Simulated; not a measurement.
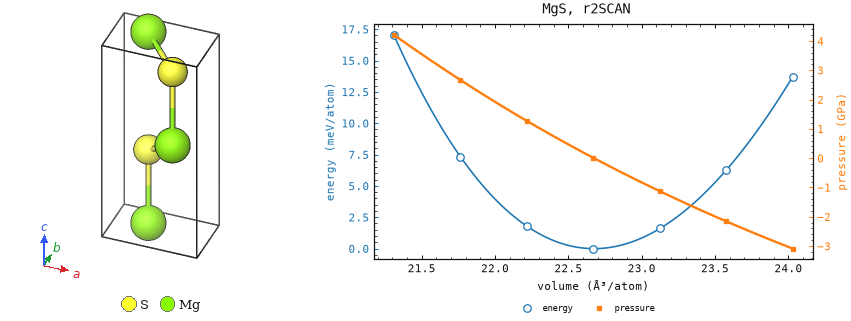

The plot gives the computed energy and pressure against volume for MgS, space group P6_3mc (No. 186). The conventional cell is drawn beside the plot.

Cell as given: a = 4.035 Å, b = 4.035 Å, c = 6.432 Å, α = 90.00°, β = 90.00°, γ = 120.00°; 4 atoms.

Method: plane-wave DFT, no spin polarisation; energies at scaled volumes of the given cell, shape and fractions fixed, counted from the fit's minimum, third-order Birch-Murnaghan fit. Level: r2SCAN.

- k mesh: 8×8×4
- occupations: Fermi–Dirac
- smearing width: 0.05 eV
- potentials: built-in PAW
- wave cutoff: 500 eV
- density cutoff: 2000 eV

Question: How stiff is the solid, and where is its volume at rest?

Answer: A third-order Birch–Murnaghan fit gives V0 = 22.68 Å³/atom, B0 = 59.9 GPa and B′ = 4.0.

Question: Read off the course of the pressure.

Answer: It falls from 4.21 GPa at volume 21.31 Å³/atom to −3.09 GPa at 24.03 Å³/atom, and changes sign near 22.67 Å³/atom.

Note: the atomic fractions, and in a volume scan the shape, are frozen while scaling, which makes layered, chain and framework solids too stiff.

Timing: a run of the r2SCAN equation of state behind this (4 atoms in its input) needed 36 s on 2 threads of Arm Neoverse V2. The host was shared, so the time is rough. The program was a development build.
